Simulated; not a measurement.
**Two runs on SnIr**

System: SnIr (4 atoms in the cell).
Method of the first run: DFT, r2SCAN, plane waves, PAW, no spin polarisation.

The structure derives from an entry of the Crystallography Open Database. Text and figures count atoms from 1; the logs count them from 0 in places.

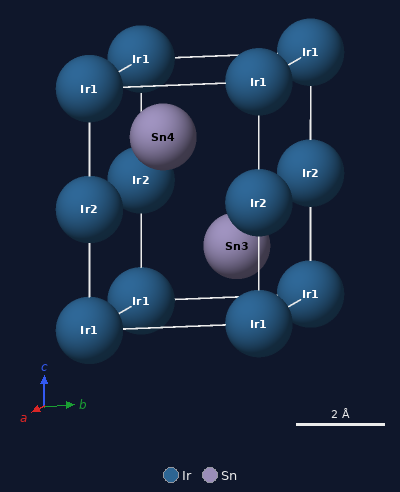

The structure (spheres-only view of the cell of the calculation, seen slightly off an axis; atoms are numbered from 1 in the order of the input).

## The input, the first run
```yaml
crystal:
  lattice:
    - [3.98118287, 0.0, 0.0]
    - [-1.99059144, 3.4478044, 0.0]
    - [0.0, 0.0, 5.63167326]
  atoms:
    - { symbol: Ir, position: [0.0, 0.0, 0.0] }
    - { symbol: Ir, position: [0.0, 0.0, 0.5] }
    - { symbol: Sn, position: [0.3333, 0.6667, 0.25] }
    - { symbol: Sn, position: [0.6666, 0.3333, 0.75] }
  symmetry: { tolerance: 0.0003 }
kpoints:
  mp_grid: { grid: [5, 5, 3], shift: [0, 0, 0] }
magnetization:
  spin_polarized: false
scf:
  occupations: { method: gaussian, width: 0.2276 }
  mixing: { preconditioner: kerker_dos }
hamiltonian:
  pseudopotentials: { kind: paw }
  xc: r2scan
basis:
  ecutwfc: 500
output:
  forces: true
  stress: true
  eigenvalues: true
  write_density: true
  write_potential: true
  elf: true
  volumetric_format: npy
```

Launched with:
```bash
dft run input.yaml --threads 1 --pin off --max-ram 2560MiB --backend cpu --events-out ev --progress --plain --runs-dir out
```

Hardware: 1 thread of an x86-64 CPU, shared host.

## Output, shortened to warnings, some set-up lines, iterations and results (the first run)
```
Warning: the atoms were moved onto the symmetric positions of the space group found under crystal.symmetry.tolerance 3.0e-4 (fractional; no operation is sought that the atoms, as they stand in a round, miss by more than twice it, and no atom is moved by as much as it), and the run uses the moved positions. Before a round's move an operation carried an atom to 2.99e-4 Å from where it should land, …
Basis set: ecut = 500 eV, 1995 PW (Γ), exchange–correlation on 120×120×180 points (64 copies of the dense FFT grid, shifted against one another)
Symmetry: 24 space group operations
k-points: 10 of 75
Initial density: superposition of atomic densities (neutral atoms: chi_scale 0, normalization atom), corrected by the library's trained network
[...]
SCF iter   1: F=—  HF=-35975.651225 eV  |F-HF|=—  |Δ(HF+E_count)|=         —  Δρ=1.38e-2  dr2=2.19e-1  dr2_τ=1.32e-1  ethr=1.77e-3  ⟨swp⟩=6.2  Hψ=1500  notcnv=0
SCF iter   2: F=—  HF=-35975.674441 eV  |F-HF|=—  |Δ(HF+E_count)|=   2.32e-2  Δρ=4.16e-3  dr2=9.10e-3  dr2_τ=9.36e-3  ethr=3.53e-4  ⟨swp⟩=2.1  Hψ=509  notcnv=0
SCF iter   3: F=—  HF=-35975.676280 eV  |F-HF|=—  |Δ(HF+E_count)|=   1.84e-3  Δρ=1.95e-3  dr2=2.54e-3  dr2_τ=8.95e-5  ethr=1.47e-5  ⟨swp⟩=2.2  Hψ=445  notcnv=0
SCF iter   4: F=—  HF=-35975.676203 eV  |F-HF|=—  |Δ(HF+E_count)|=   7.75e-5  Δρ=4.00e-4  dr2=1.29e-4  dr2_τ=8.15e-6  ethr=4.10e-6  ⟨swp⟩=2.0  Hψ=461  notcnv=0
SCF iter   5: F=—  HF=-35975.676223 eV  |F-HF|=—  |Δ(HF+E_count)|=   2.01e-5  Δρ=1.31e-4  dr2=2.21e-5  dr2_τ=1.03e-6  ethr=2.08e-7  ⟨swp⟩=2.0  Hψ=489  notcnv=0
SCF iter   6: F=—  HF=-35975.676205 eV  |F-HF|=—  |Δ(HF+E_count)|=   1.79e-5  Δρ=2.58e-5  dr2=9.05e-7  dr2_τ=2.51e-8  ethr=3.56e-8  ⟨swp⟩=2.0  Hψ=473  notcnv=0
SCF iter   7: F=—  HF=-35975.676205 eV  |F-HF|=—  |Δ(HF+E_count)|=   2.15e-8  Δρ=1.15e-5  dr2=1.65e-7  dr2_τ=1.92e-8  ethr=1.61e-10  ⟨swp⟩=14.1  Hψ=2903  notcnv=0
SCF iter   8: F=-35975.676205 eV  HF=-35975.676205 eV  |F-HF|=8.73e-11  |Δ(HF+E_count)|=   2.16e-8  Δρ=1.91e-6  dr2=3.29e-9  dr2_τ=5.26e-10  ethr=1.61e-10  ⟨swp⟩=8.5  Hψ=2193 …
SCF 1 converged in 8 iterations: F = -35975.676205 eV  dr2 = 3.29e-9
SCF converged after 8 iterations
Free energy (F): -35975.676205 eV
Harris-Foulkes:  -35975.676205 eV  (|F-HF|=8.73e-11)
Internal energy: -35975.612069 eV  (E = F + TS)
E sigma→0 (E₀):  -35975.644137 eV
Entropy (-TS):   -0.064136 eV (-16.034 meV/atom)
Fermi energy:    16.254520 eV
--- Per-component energies (eV) ---
  E_band       = -489.761229
  E_kinetic    = 1629.312059
  E_local      = -4508.036976  (includes V_loc(G=0)·N_el)
  E_nonlocal   = 87.473871
  E_hartree    = 2172.858089
  E_xc         = -1259.887476
  E_vxc        = -876.948683  (∫ρ·V_xc dr)
  E_paw        = -26828.011146  (= ΣΔE_a)
  E_vpaw       = -1222.552235  (= ΣTr[D̂ρ^β])
  E_aug_tail   = -0.000055  (compensation charges beyond the density's cutoff)
  E_vtau       = 55.276970  (kinetic-family band-sum trace: ∫τ·v_τ [+ j·A + Jᵃ·Aᵃ] dr)
  E_ewald      = -7270.157288
  E_core_change = 0.836853  (= ΣΔE_core)
  E_smearing   = -0.064136  (= −TS)
  E_closure    = 0.000000  (closes the sum)
  Σ components = -35975.676205   (vs F -35975.676205, Δ=0.00e0)
--- Forces (eV/Å), atoms counted from 1 ---
  atom   1  Ir     0.00000000     0.00000000    -0.00000000
  atom   2  Ir    -0.00000000    -0.00000000     0.00000000
  atom   3  Sn     0.00000000     0.00000000     0.00000000
  atom   4  Sn    -0.00000000    -0.00000000     0.00000000
  max |Σ_I F_I| component: 2.31e-18 eV/Å
--- Stress (GPa, compression-positive) ---
        0.519437      -0.000000       0.000000
       -0.000000       0.519437       0.000000
        0.000000       0.000000       2.256899
  P = ⅓ Tr σ = 1.0986 GPa (10.986 kbar)
```

The input of the second run differs as follows (lines with − go, lines with + come):
```diff
-  mixing: { preconditioner: kerker_dos }
-  xc: r2scan
+  xc: pbesol
```

What does this change do to the results?

The total energies belong to different methods, so their difference says nothing on which is more stable or more accurate. The pressure goes from 1.10 to −0.99 GPa. The functional changes from r2SCAN to PBEsol. The SCF takes 6 iterations against 8.

## Output, shortened to warnings, some set-up lines, iterations and results (the second run)
```
Warning: the atoms were moved onto the symmetric positions of the space group found under crystal.symmetry.tolerance 3.0e-4 (fractional; no operation is sought that the atoms, as they stand in a round, miss by more than twice it, and no atom is moved by as much as it), and the run uses the moved positions. Before a round's move an operation carried an atom to 2.99e-4 Å from where it should land, …
Basis set: ecut = 500 eV, 1995 PW (Γ), exchange–correlation on 60×60×90 points (8 copies of the dense FFT grid, shifted against one another)
Symmetry: 24 space group operations
k-points: 10 of 75
Initial density: superposition of atomic densities (neutral atoms: chi_scale 0, normalization atom), corrected by the library's trained network
[...]
SCF iter   1: F=—  HF=-35498.402566 eV  |F-HF|=—  |Δ(HF+E_count)|=         —  Δρ=4.51e-3  dr2=8.47e-3  ethr=1.77e-3  ⟨swp⟩=6.5  Hψ=1517  notcnv=0
SCF iter   2: F=—  HF=-35498.399260 eV  |F-HF|=—  |Δ(HF+E_count)|=   3.31e-3  Δρ=2.24e-3  dr2=2.31e-3  ethr=1.37e-5  ⟨swp⟩=2.0  Hψ=598  notcnv=0
SCF iter   3: F=—  HF=-35498.398585 eV  |F-HF|=—  |Δ(HF+E_count)|=   6.76e-4  Δρ=4.30e-4  dr2=1.35e-4  ethr=3.73e-6  ⟨swp⟩=2.0  Hψ=575  notcnv=0
SCF iter   4: F=—  HF=-35498.398562 eV  |F-HF|=—  |Δ(HF+E_count)|=   2.26e-5  Δρ=1.23e-4  dr2=1.77e-5  ethr=2.17e-7  ⟨swp⟩=2.7  Hψ=550  notcnv=0
SCF iter   5: F=—  HF=-35498.398569 eV  |F-HF|=—  |Δ(HF+E_count)|=   7.42e-6  Δρ=3.89e-5  dr2=1.48e-6  ethr=2.86e-8  ⟨swp⟩=2.4  Hψ=461  notcnv=0
SCF iter   6: F=-35498.398570 eV  HF=-35498.398570 eV  |F-HF|=1.76e-9  |Δ(HF+E_count)|=   2.22e-7  Δρ=9.50e-6  dr2=8.32e-8  ethr=1.61e-10  ⟨swp⟩=11.8  Hψ=2715  notcnv=0
SCF 1 converged in 6 iterations: F = -35498.398570 eV  dr2 = 8.32e-8
SCF converged after 6 iterations
Free energy (F): -35498.398570 eV
Harris-Foulkes:  -35498.398570 eV  (|F-HF|=1.76e-9)
Internal energy: -35498.332148 eV  (E = F + TS)
E sigma→0 (E₀):  -35498.365359 eV
Entropy (-TS):   -0.066422 eV (-16.605 meV/atom)
Fermi energy:    16.221778 eV
--- Per-component energies (eV) ---
  E_band       = -446.321347
  E_kinetic    = 1629.676026
  E_local      = -4507.913918  (includes V_loc(G=0)·N_el)
  E_nonlocal   = 95.720699
  E_hartree    = 2161.182122
  E_xc         = -1291.053133
  E_vxc        = -793.381868  (∫ρ·V_xc dr)
  E_paw        = -26316.886851  (= ΣΔE_a)
  E_vpaw       = -1192.794343  (= ΣTr[D̂ρ^β])
  E_aug_tail   = -0.000055  (compensation charges beyond the density's cutoff)
  E_ewald      = -7270.157288
  E_core_change = 1.100249  (= ΣΔE_core)
  E_smearing   = -0.066422  (= −TS)
  E_closure    = 0.000000  (closes the sum)
  Σ components = -35498.398570   (vs F -35498.398570, Δ=0.00e0)
--- Forces (eV/Å), atoms counted from 1 ---
  atom   1  Ir    -0.00000000     0.00000000    -0.00000000
  atom   2  Ir     0.00000000     0.00000000     0.00000000
  atom   3  Sn     0.00000000     0.00000000     0.00000000
  atom   4  Sn    -0.00000000    -0.00000000     0.00000000
  max |Σ_I F_I| component: 9.25e-18 eV/Å
--- Stress (GPa, compression-positive) ---
       -1.177950       0.000000       0.000000
       -0.000000      -1.177950       0.000000
        0.000000       0.000000      -0.628933
  P = ⅓ Tr σ = -0.9949 GPa (-9.949 kbar)
```

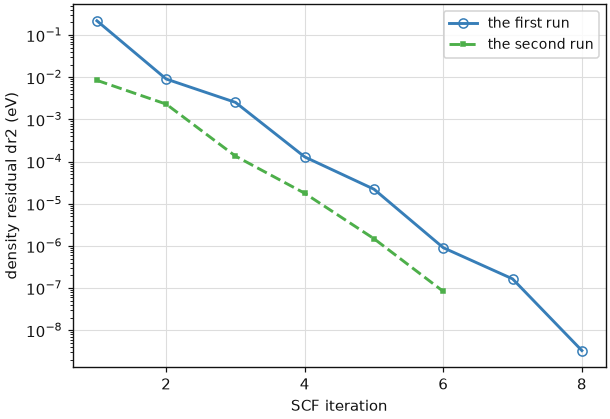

Convergence of the two runs: density residual dr2 against the SCF iteration. The first run takes 8 iterations in all, and the second run takes 6.

## The two runs side by side

```tsv
quantity	the first run	the second run
outcome	converged	converged
free energy per atom (eV)	−8993.9191	−8874.5996
energy per atom, smearing taken to zero (eV)	−8993.9110	−8874.5913
pressure (GPa)	1.10	−0.99
largest force (eV/Å)	0.000	0.000
SCF iterations	8	6
irreducible k-points	10	10
plane waves at Γ	1995	1995
wall time (shared host)	3.6 s	2 s
```

For both runs: Warnings: the structure was made exactly symmetric. Spin–orbit coupling is left out, which matters for Ir.
